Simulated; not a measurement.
## A series of single points on Al2O3

System: Al2O3 (5 atoms in the cell).
Method: DFT LDA, scalar-relativistic, plane waves, PAW, no spin polarisation.

The 5 runs differ only in the geometry, by a shift of atoms along one path in a fixed cell. The shift s is measured from run 3: O4 moves along the Cartesian direction (0.00, 0.00, 1.00), and O3 and O5 with it in fixed proportion. The structure derives from a Materials Project entry.

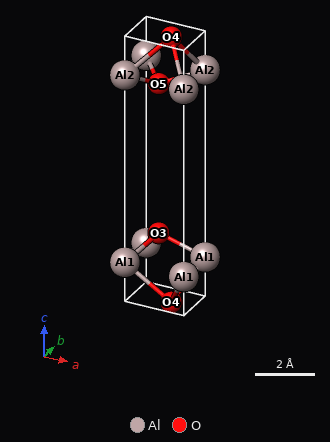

Figure 1. The structure of run 3 (ball-and-stick view of the cell of the calculation, seen slightly off an axis; atoms are numbered from 1 in the order of the input).

**Input of run 3**
```yaml
crystal:
  lattice:
    - [2.8381078609, 0.0, 0.0]
    - [-1.4190539305, 2.4578735062, 0.0]
    - [0.0, 0.0, 9.339949059]
  atoms:
    - { symbol: Al, position: [0.0, 0.0, 0.1469612859] }
    - { symbol: Al, position: [0.0, 0.0, 0.8530387141] }
    - { symbol: O, position: [0.3333333333, 0.6666666667, 0.2264527961] }
    - { symbol: O, position: [0.6666666667, 0.3333333333, 0.0080300224] }
    - { symbol: O, position: [0.3333333333, 0.6666666667, 0.7896072487] }
basis:
  ecutwfc: 420
kpoints:
  mp_grid: { grid: [12, 12, 4] }
hamiltonian:
  xc: lda
scf:
  occupations: { method: gaussian, width: 0.05 }
output:
  forces: true
  stress: true
  eigenvalues: true
```

Command:
```bash
dft run input.yaml --threads 1 --pin off --max-ram 2560MiB --backend cpu --events-out ev --progress --plain --runs-dir out
```

Lattice vectors (Å) and fractional positions of run 3:
```
   2.838108    0.000000    0.000000
  -1.419054    2.457874    0.000000
   0.000000    0.000000    9.339949
Al  0.000000  0.000000  0.146961
Al  0.000000  0.000000  0.853039
O   0.333333  0.666667  0.226453
O   0.666667  0.333333  0.008030
O   0.333333  0.666667  0.789607
```

Run 4 differs from it as follows:
```diff
-    - { symbol: O, position: [0.3333333333, 0.6666666667, 0.2264527961] }
-    - { symbol: O, position: [0.6666666667, 0.3333333333, 0.0080300224] }
-    - { symbol: O, position: [0.3333333333, 0.6666666667, 0.7896072487] }
+    - { symbol: O, position: [0.3333333333, 0.6666666667, 0.2304678073] }
+    - { symbol: O, position: [0.6666666667, 0.3333333333, 0.0120450336] }
+    - { symbol: O, position: [0.3333333333, 0.6666666667, 0.7936222599] }
```

**Results, with one run withheld**

| run | shift s of O4 (Å) | free energy per atom, from the lowest run given (meV) | pressure (GPa) | gap on the mesh (eV) | force along the path (eV/Å) |
| --- | --- | --- | --- | --- | --- |
| 1 | −0.2250 | 81.65 | 1.05 | 3.78 | 5.746 |
| 2 | −0.0375 | 0.00 | 0.04 | 5.05 | −1.466 |
| 3 | 0.0000 | 16.46 | 0.24 | 4.72 | −2.921 |
| 4 | 0.0375 | ? | ? | ? | ? |
| 5 | 0.1125 | 129.81 | 1.65 | 3.06 | −7.088 |

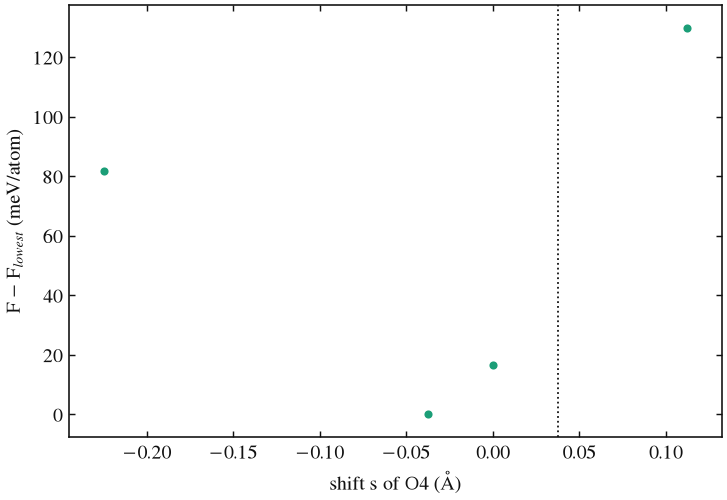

Figure 2. Free energy per atom of the runs given; the dotted line marks run 4.

Fit the runs given and predict run 4.

A quadratic polynomial in the coordinate, fitted to the 4 runs given, misses them by at most 0.15 meV per atom. With x = s + 0.0375, it reads F = 0.13109 + 287.18 x + 3850.1 x² (meV per atom). At run 4 it gives 43.33 meV per atom, and the run itself gives 43.76. The slope of the fit gives a force −dF/ds of −4.323 eV/Å along the path (summed over the atoms that move), and the printed forces give −4.352 eV/Å. The fit has its minimum at s = −0.0748 Å. The gap on the mesh lies between 3.06 eV (run 5) and 5.05 eV (run 2); run 4 has 4.28 eV. These are gaps of this functional on this mesh, which can miss the band edges; they aren't the measured gap.

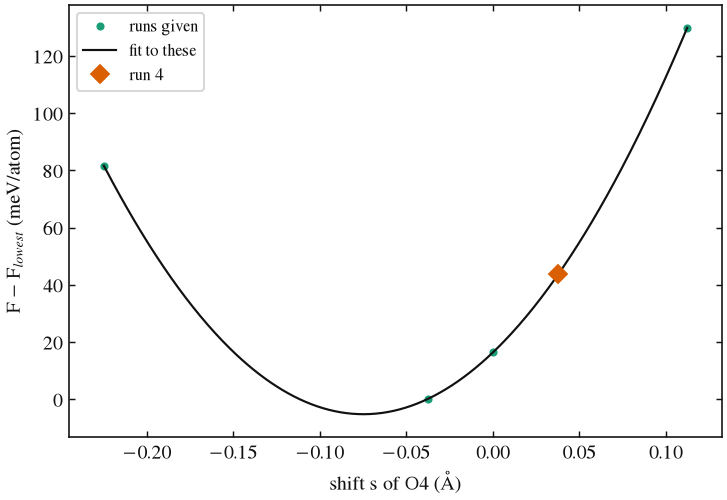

Figure 3. The fit and the withheld run.

**Output, shortened to warnings, some set-up lines, iterations and results (run 4)**
```
Basis set: ecut = 420 eV, 1279 PW (Γ)
Symmetry: 6 space group operations
k-points: 69 of 576 (time reversal used)
Initial density: superposition of atomic densities (neutral atoms: chi_scale 0, normalization atom), corrected by the library's trained network
[...]
SCF iter   1: F=—  HF=-2698.375656 eV  |F-HF|=—  |Δ(HF+E_count)|=         —  Δρ=1.40e-2  dr2=1.77e-1  ethr=1.77e-3  ⟨swp⟩=8.3  Hψ=8466  notcnv=0
SCF iter   2: F=—  HF=-2698.324351 eV  |F-HF|=—  |Δ(HF+E_count)|=   5.13e-2  Δρ=8.10e-3  dr2=3.14e-2  ethr=7.36e-4  ⟨swp⟩=3.4  Hψ=2827  notcnv=0  defer=69
SCF iter   3: F=—  HF=-2698.316060 eV  |F-HF|=—  |Δ(HF+E_count)|=   8.29e-3  Δρ=1.85e-3  dr2=2.05e-3  ethr=1.31e-4  ⟨swp⟩=2.9  Hψ=2647  notcnv=0
SCF iter   4: F=—  HF=-2698.316136 eV  |F-HF|=—  |Δ(HF+E_count)|=   7.55e-5  Δρ=9.77e-4  dr2=5.68e-4  ethr=8.56e-6  ⟨swp⟩=3.7  Hψ=2525  notcnv=0
SCF iter   5: F=—  HF=-2698.316092 eV  |F-HF|=—  |Δ(HF+E_count)|=   4.43e-5  Δρ=2.95e-4  dr2=3.03e-5  ethr=2.37e-6  ⟨swp⟩=2.3  Hψ=1847  notcnv=0
SCF iter   6: F=—  HF=-2698.316105 eV  |F-HF|=—  |Δ(HF+E_count)|=   1.35e-5  Δρ=9.58e-5  dr2=4.01e-6  ethr=1.26e-7  ⟨swp⟩=2.8  Hψ=2338  notcnv=0
SCF iter   7: F=—  HF=-2698.316106 eV  |F-HF|=—  |Δ(HF+E_count)|=   1.38e-6  Δρ=2.84e-5  dr2=3.08e-7  ethr=1.67e-8  ⟨swp⟩=2.8  Hψ=2272  notcnv=0
SCF iter   8: F=-2698.316107 eV  HF=-2698.316107 eV  |F-HF|=5.23e-8  |Δ(HF+E_count)|=   1.54e-7  Δρ=1.01e-5  dr2=3.20e-8  ethr=4.17e-10  ⟨swp⟩=8.8  Hψ=5966  notcnv=0
SCF 1 converged in 8 iterations: F = -2698.316107 eV  dr2 = 3.20e-8
SCF converged after 8 iterations
Free energy (F): -2698.316107 eV
Harris-Foulkes:  -2698.316107 eV  (|F-HF|=5.23e-8)
Internal energy: -2698.316107 eV  (E = F + TS)
E sigma→0 (E₀):  -2698.316107 eV
Fermi energy:    4.621304 eV
--- Per-component energies (eV) ---
  E_band       = -106.043119
  E_kinetic    = 586.486124
  E_local      = -2717.352179  (includes V_loc(G=0)·N_el)
  E_nonlocal   = 170.346736
  E_hartree    = 1160.015058
  E_xc         = -301.110480
  E_vxc        = -344.695896  (∫ρ·V_xc dr)
  E_paw        = -1330.245643  (= ΣΔE_a)
  E_vpaw       = -120.866484  (= ΣTr[D̂ρ^β])
  E_aug_tail   = 0.007724  (compensation charges beyond the density's cutoff)
  E_ewald      = -266.865643
  E_core_change = 0.402198  (= ΣΔE_core)
  E_smearing   = -0.000000  (= −TS)
  E_closure    = 0.000000  (closes the sum)
  Σ components = -2698.316107   (vs F -2698.316107, Δ=0.00e0)
--- Forces (eV/Å), atoms counted from 1 ---
  atom   1  Al     0.00000000     0.00000000     2.33811241
  atom   2  Al     0.00000000     0.00000000     2.01371420
  atom   3  O     -0.00000000    -0.00000000    -1.48399813
  atom   4  O     -0.00000000     0.00000000    -1.44231597
  atom   5  O     -0.00000000    -0.00000000    -1.42548633
  max |Σ_I F_I| component: 2.62e-5 eV/Å
--- Stress (GPa, compression-positive) ---
        1.289922       0.000000      -0.000000
        0.000000       1.289922      -0.000000
       -0.000000      -0.000000      -0.833274
  P = ⅓ Tr σ = 0.5822 GPa (5.822 kbar)
```

Time and hardware: 5 timed runs behind this (LDA single point; inputs of 5 atoms) needed 6.8 to 7.3 s of wall time each (median 7.1 s), on one thread of Intel Xeon Platinum 8259CL (Skylake/Cascade Lake). The hosts were shared, so the times are rough. The program was a development build.
